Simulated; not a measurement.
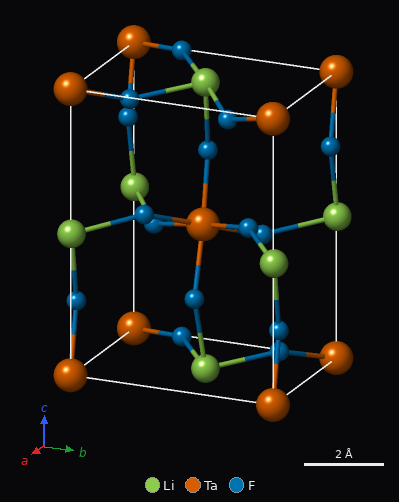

Drawn in the ball-and-stick manner and seen slightly off an axis. The unit cell is drawn as a box.

Cell dimensions are a = 5.17 Å, b = 5.42 Å, c = 7.49 Å, α = 93.77°, β = 90.00°, γ = 90.00°.

The composition is LiTaF6.

What does the coordination shell of Ta look like?

Answer. Six F in an octahedral arrangement at about 1.9 Å.

Does the bonding give isolated units, chains, sheets or a framework?

Answer. With all bonds counted the structure is a three-dimensional framework. Leaving out the bonds to Li, what remains is separate TaF6 groups.

The model was built from a structure listed in the Materials Project. The cell is a frame of a molecular-dynamics run on it. A calculation with the program used it as input.

At this level of theory the cell isn't at rest (forces up to 0.8 eV/Å), so its distances can differ from those at equilibrium, the more so the softer the solid.
